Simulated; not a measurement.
# Calculations on ScAu$_{2}$

### Relaxation

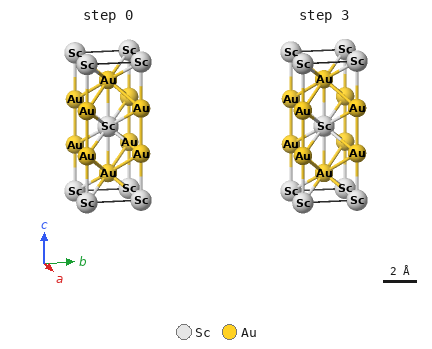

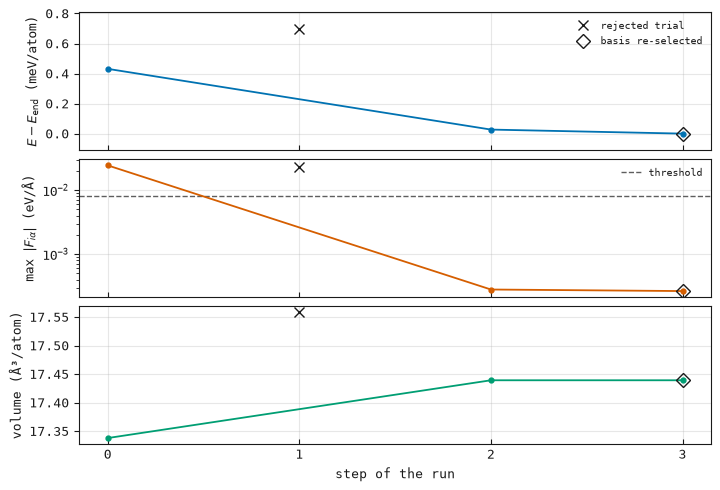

First and last geometry of a relaxation of solid ScAu$_{2}$ (set up in I4/mmm), with the history of the run. Style: ball-and-stick. Shown: the cell of the calculation, slightly off an axis.

Case: biaxial strain in the a-b plane of -2.0 %; c and atoms relaxed.

Method: DFT PBEsol, scalar-relativistic, plane waves, PAW. Settings: plane-wave cutoff 420 eV; k-point mesh 10 × 10 × 4; occupations gaussian; smearing width 0.1 eV; no spin polarisation; cell relaxed at fixed a, b, gamma; force threshold 0.008 eV/Å; at most 40 steps.

**Did the run converge, and what did it change?**

It converged. The atoms keep their places relative to the cell (all moves are under 0.005 Å). The drawn cell changes as follows: a = b unchanged at 3.441 Å, c 8.786 → 8.837 Å (+0.6 %); the volume changes by +0.6 %. Some distances before and after: Au–Sc 2.958 → 2.978 Å, Au–Au 2.870 → 2.878 Å. The space group stays I4/mmm (No. 139). Over 1 accepted move (3 points after the start) the energy falls by 0.4 meV per atom. Largest force component: 0.024 eV/Å at the start, 0.00026 eV/Å at the end. The pressure goes from 3.85 to 2.90 GPa. The line search rejected the trial step at point 1 of the run, counted from 0. The SCF was repeated once at an unchanged geometry on a basis and grid sized afresh for the cell, which shifted the energy by less than 0.05 meV per atom at most. The run took roughly 90 core-seconds on a shared host.

### Relaxation

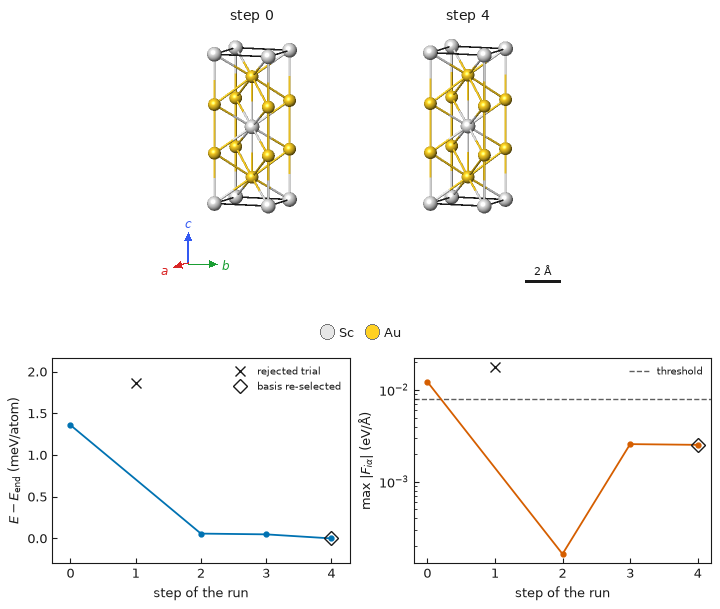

First and last geometry of a relaxation of crystalline ScAu2 (set up in I4/mmm), with the history of the run. Style: ball-and-stick. Shown: the cell of the calculation, slightly off an axis.

Case: biaxial strain in the a-b plane of -3.0 %; c and atoms relaxed.

The calculation used DFT PBEsol, scalar-relativistic, plane waves, PAW.

Input
```yaml
crystal:
  lattice:
    - [3.4058147926, 0.0, 0.0]
    - [0.0, 3.4058147926, 0.0]
    - [0.0, 0.0, 8.8382259954]
  atoms:
    - { symbol: Sc, position: [0.0, 0.0, 0.0] }
    - { symbol: Sc, position: [0.5, 0.5, 0.5] }
    - { symbol: Au, position: [0.5, 0.5, 0.1629945323] }
    - { symbol: Au, position: [0.0, 0.0, 0.3370054677] }
    - { symbol: Au, position: [0.0, 0.0, 0.6629945323] }
    - { symbol: Au, position: [0.5, 0.5, 0.8370054677] }
basis:
  ecutwfc: 420
kpoints:
  mp_grid: { grid: [10, 10, 4] }
hamiltonian:
  xc: pbesol
scf:
  occupations: { method: gaussian, width: 0.1 }
output:
  forces: true
  stress: true
  eigenvalues: true
relax:
  adjacent_minimum: "off"
  f_tol: 0.008
  max_steps: 40
  cell: { stress_tol: 0.05, fix: [a, b, gamma] }
```

**Did the run converge, and what did it change?**

It converged. Over 2 accepted moves (4 points after the start) the energy falls by 1.4 meV per atom. Largest force component: 0.012 eV/Å at the start, 0.0025 eV/Å at the end. The pressure goes from 6.16 to 4.42 GPa. The line search rejected the trial step at point 1 of the run, counted from 0. At 1 point the geometry stayed and the basis and grid were re-selected for the new cell (energy shift of less than 0.05 meV per atom at most each time). No atom moves by more than 0.005 Å relative to the cell. The drawn cell changes as follows: a = b unchanged at 3.406 Å, c 8.838 → 8.930 Å (+1.0 %); the volume changes by +1.0 %. Near-neighbour distances that change, for instance: Sc1–Au4 2.979 → 3.013 Å, Au3–Au6 2.881 → 2.905 Å, Au3–Au4 2.857 → 2.870 Å, Sc1–Au3 2.806 → 2.812 Å. The space group stays I4/mmm (No. 139).

### A change

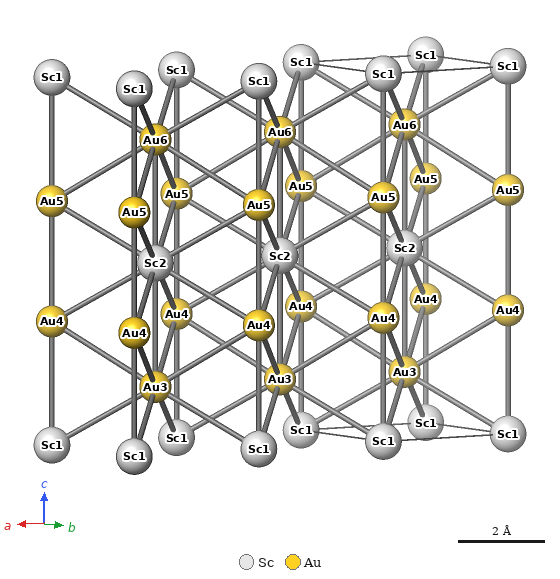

Reference structure: a crystal of ScAu2 (set up in I4/mmm). Style: ball-and-stick. Shown: the cell of the calculation, repeated 3 × 1 × 1 with one cell outlined, from a free direction.

Computed with DFT PBEsol, scalar-relativistic, plane waves, PAW. Set-up: plane-wave cutoff 420 eV; k-point mesh 10 × 10 × 4; occupations gaussian; smearing width 0.1 eV; no spin polarisation.

The variant: Biaxial strain in the a–b plane, −2.0 %, is applied. The c axis and the atoms are relaxed.

Input
```yaml
crystal:
  lattice:
    - [3.4409262853, 0.0, 0.0]
    - [0.0, 3.4409262853, 0.0]
    - [0.0, 0.0, 8.7861342901]
  atoms:
    - { symbol: Sc, position: [0.0, 0.0, 0.0] }
    - { symbol: Sc, position: [0.5, 0.5, 0.5] }
    - { symbol: Au, position: [0.5, 0.5, 0.1633561791] }
    - { symbol: Au, position: [0.0, 0.0, 0.3366438209] }
    - { symbol: Au, position: [0.0, 0.0, 0.6633561791] }
    - { symbol: Au, position: [0.5, 0.5, 0.8366438209] }
basis:
  ecutwfc: 420
kpoints:
  mp_grid: { grid: [10, 10, 4] }
hamiltonian:
  xc: pbesol
scf:
  occupations: { method: gaussian, width: 0.1 }
output:
  forces: true
  stress: true
  eigenvalues: true
relax:
  adjacent_minimum: "off"
  f_tol: 0.008
  max_steps: 40
  cell: { stress_tol: 0.05, fix: [a, b, gamma] }
```

Q: What is the effect?

A: The volume changes by −2.2 %, with a = b 3.511 → 3.441 Å (−2.0 %), c 8.682 → 8.837 Å (+1.8 %). The largest moves relative to the cell, 0.006 Å, are those of Au3, Au4, Au5 and Au6. Au6 goes along +c. Sc stays in place. Near-neighbour distances before and after: Au–Sc 2.920 → 2.978 Å, Au–Au 2.842 → 2.881 Å, Au–Sc 2.861 → 2.828 Å, Au–Au 2.900 → 2.878 Å. The space group stays I4/mmm (No. 139). Energy change: +9.9 meV per atom. Pressure: 0.0 GPa before, 2.9 GPa after. The principal stresses (compression positive) are 0.0 GPa along c and 4.4 GPa across it.

The changed structure in the same view:

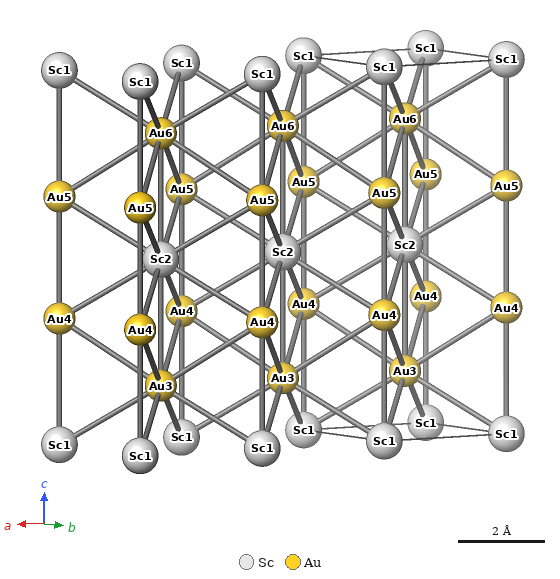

### Series

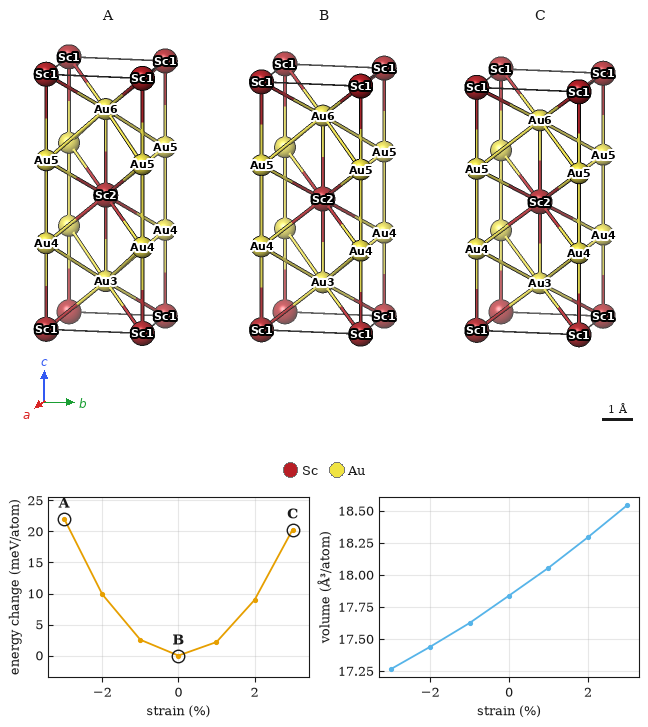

Members of a series of calculations on crystalline ScAu2 (set up in I4/mmm), marked on the first curve. Style: ball-and-stick. Shown: the cell of the calculation, slightly off an axis.

The calculation used DFT PBEsol, scalar-relativistic, plane waves, PAW. Set-up: plane-wave cutoff 420 eV; k-point mesh 10 × 10 × 4; occupations gaussian; smearing width 0.1 eV; no spin polarisation.

> Describe the series.

Biaxial strain in the a–b plane, c and atoms relaxed. A (strain −3.0 %): energy change 22.1 meV/atom, volume 17.26 Å³ per atom. B (strain 0.0 %): energy change 0.0 meV/atom, volume 17.84 Å³ per atom. C (strain 3.0 %): energy change 20.3 meV/atom, volume 18.55 Å³ per atom. The rest compares A with C. Cell: a = b 3.406 → 3.616 Å (+6.2 %), c 8.930 → 8.508 Å (−4.7 %). Volume +7.4 %. Near-neighbour distances before and after: Au–Sc 3.013 → 2.854 Å, Au–Au 2.905 → 2.800 Å, Au–Sc 2.812 → 2.915 Å.
